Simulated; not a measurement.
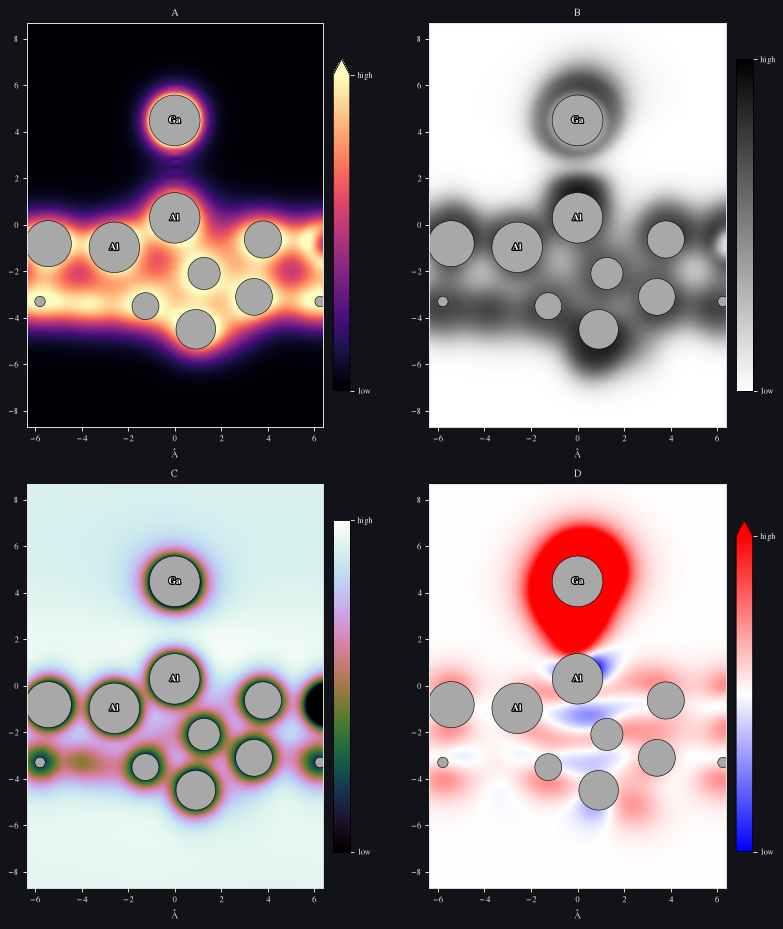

Al18Ga (slab): 4 fields on the (110) plane of the calculation cell, a cut from vacuum to vacuum, with unlabelled colour scales. Grey discs cover the atomic cores.

A point of a scan over the structure, not its minimum; not relaxed (largest force 0.5 eV/Å); PAW files of the earlier set (soft_1); spin-polarised.

Method: DFT PBE, scalar-relativistic, plane waves, PAW.

> Match the panels to the quantities (electron localisation function, electrostatic potential energy of an electron, spin density and valence pseudo-density).

Panel A: valence pseudo-density. Panel B: electron localisation function. Panel C: electrostatic potential energy of an electron (low next to the atoms, rising into the space between them). Panel D: spin density (confined to the magnetic sites and close to zero elsewhere). From the grid: Al–Ga (4.19 Å): ρ at the midpoint is about 0.04 e/Å³; the ELF is about 0.35 at the midpoint. Al–Al (2.89 Å): the density is about 0.19 e/Å³ at the midpoint; the ELF peaks at about 0.70 between the atoms.

Cost: the PBE single point behind this (19 atoms in its input) needed 3.1 min (wall time) on one thread of AMD EPYC 9R45 (Zen 5), with a peak memory of 1.7 GiB. Command: `dft run input.yaml --threads 1 --pin off --max-ram 3072MiB --backend cpu --events-out ev --progress --plain --runs-dir out`. The host was shared with other jobs. The program was a development build.
